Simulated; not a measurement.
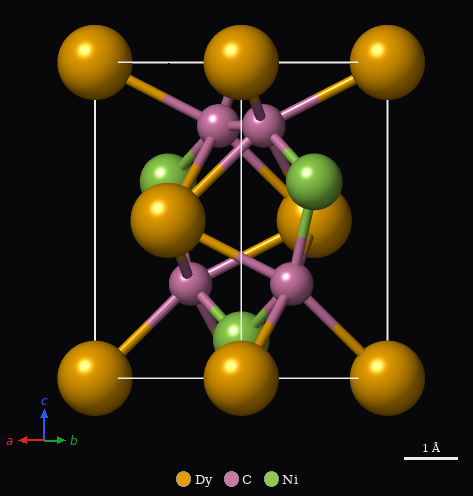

Shown here is a ball-and-stick view of the crystal, taken along [110]. Thin lines show the conventional unit cell, with boundary atoms drawn in all their periodic places.

Edges and angles: a = 3.56 Å, b = 4.50 Å, c = 6.03 Å, α = 90.00°, β = 90.00°, γ = 90.00°.

The composition is DyNiC₂.

What are the crystal system and the lattice centring?

Answer. Base-centred orthorhombic.

How far does the bonding extend?

Answer. The bonds build a three-dimensional framework.

About the cell: it is a structure as deposited in the Crystallography Open Database, scaled to 100.8 % of the listed volume, and it is unrelaxed. An electronic-structure calculation with the program was run on it.

At this level of theory the cell isn't at rest (stretched, at -10 GPa and force components up to 1.6 eV/Å), so its distances can differ from those at equilibrium, the more so the softer the solid.

Cost: the run behind this (4 atoms in its input) needed 78 s on one thread (processor not recorded). The program was a development build.
